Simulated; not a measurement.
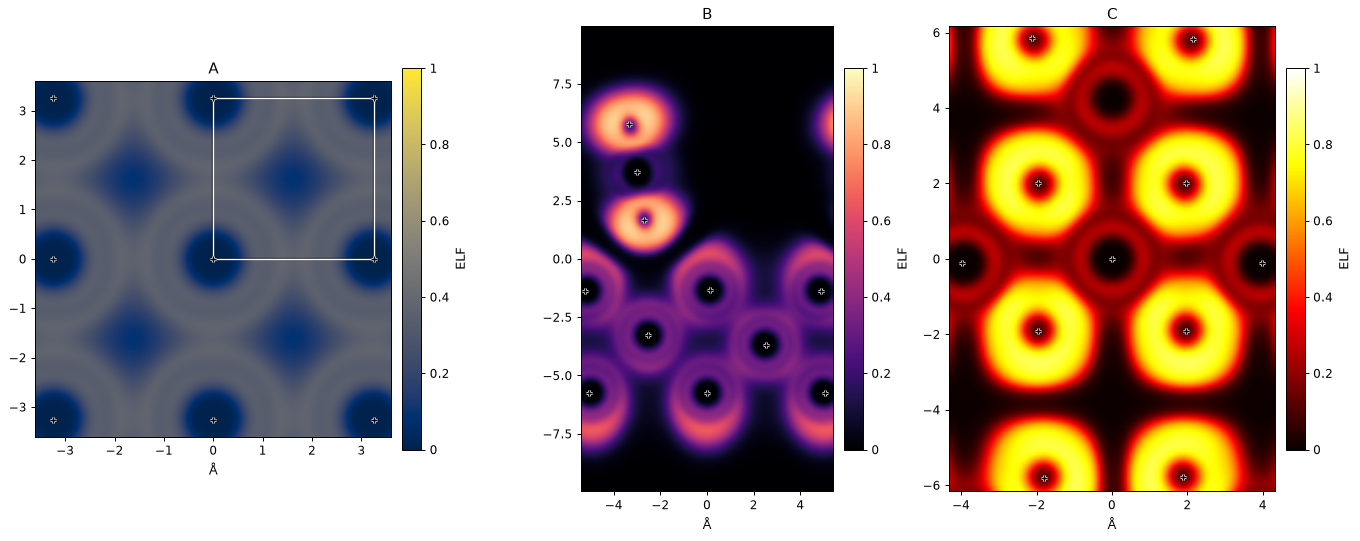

The ELF of 3 systems, each on a plane through atoms (crosses mark nuclei in the plane).

Theory: DFT PBE+D3(BJ), scalar-relativistic, plane waves, PAW.

System 1: Sn, the (001) plane of the conventional cell. Space group I4/mmm.

System 2: ZnSn₁₂Cl₂ (slab), the (11̄0) plane of the calculation cell, a cut from vacuum to vacuum. 

System 3: In₇Se₁₂ (cell with a defect), the (101) plane of the calculation cell. Computed without spin polarisation.

```
In Se
1.0
     7.93265    0.00103   -0.00268
     3.96401    6.87225   -0.00557
     0.01309    0.02221    9.38461
In Se
7 12
Direct
  0.16976 0.66583 0.79509
  0.66514 0.17045 0.79497
  0.66526 0.66590 0.79545
  0.33302 0.33251 0.19533
  0.33316 0.83283 0.19540
  0.83347 0.33259 0.19532
  0.83316 0.83265 0.17921
  0.99721 0.99696 0.00271
  0.99705 0.50502 0.00246
  0.50515 0.99688 0.00245
  0.49975 0.49956 0.00245
  0.16655 0.16556 0.34270
  0.16436 0.66654 0.34368
  0.66754 0.16346 0.34352
  0.66775 0.66670 0.34386
  0.32190 0.32311 0.66856
  0.32080 0.85998 0.67092
  0.85888 0.32192 0.67069
  0.83343 0.83450 0.65308
```

Match each panel to its system.

Panel A is system 1, Sn: the plane holds Sn. Sn–Sn (3.26 Å): the ELF is about 0.35 at the midpoint. Panel B is system 2, ZnSn₁₂Cl₂: the plane holds Sn, Zn and Cl. Zn–Cl (2.07 Å): the ELF peaks at about 0.80 in the valence shell of Cl, 0.8 Å from its nucleus, and is about 0.60 at the midpoint. Panel C is system 3, In₇Se₁₂: the plane holds In and Se. In–Se (2.69 Å): the ELF is about 0.50 at the midpoint.

Wall times: PBE+D3(BJ) cell relaxation, 2.8 s; PBE+D3(BJ) relaxation (2 runs, 15 to 19 atoms), 5.1 to 7.4 min each. They ran on 4 threads of various AMD EPYC and Arm Neoverse processors. Launch command of the longest: `dft run input.yaml --threads 4 --pin off --max-ram 10240MiB --backend cpu --events-out ev --progress --plain --runs-dir out`. This isn't a like-for-like benchmark. The hosts were shared, and the program was a development build.
